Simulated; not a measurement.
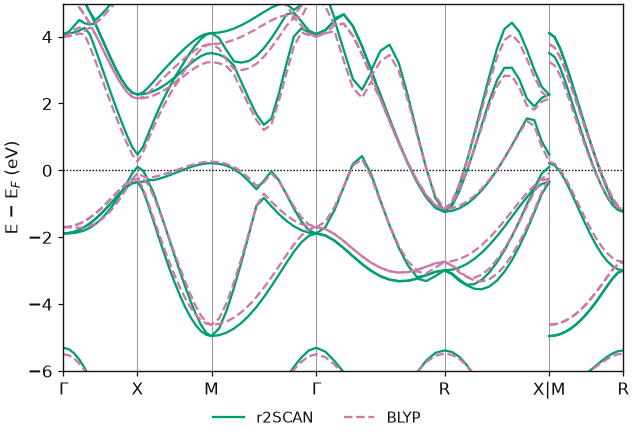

Band structures of CsCl-type SnTe, space group Pm-3m, 2 atoms in the cell (cubic a = 3.905 Å), by two methods on the same cell. Each is counted from its own Fermi level.

> How do the methods compare?

Both give a metal. Levels within 1 eV of the Fermi level in either run differ by 0.08 eV on average and by 0.24 eV at most (between Γ and X). Filled levels 1 to 5 eV under it lie 0.20 eV deeper on average in r2SCAN than in BLYP.

Settings. r2SCAN: built-in PAW, no spin polarisation, no spin-orbit coupling, 7×7×7 k mesh, 500 eV cutoff, Fermi-Dirac smearing of 0.05 eV. BLYP: built-in PAW, no spin polarisation, no spin-orbit coupling, 7×7×7 k mesh, 420 eV cutoff, Fermi-Dirac smearing of 0.05 eV.

The cell is at 4 GPa in BLYP and −1 GPa in r2SCAN. Spin-orbit coupling is left out, which matters for Te and Sn. The PAW data sets were made with another functional. The usual form of SnTe is rocksalt.

Wall-clock times with 2 atoms in the input: BLYP band structure, 2.6 s; r2SCAN band structure, 6.9 s. They ran on 2 threads of AMD EPYC 7R43 (Zen 3). The times give a sense of scale, and aren't a controlled comparison. The hosts were shared, so the times are rough. The program was a development build.
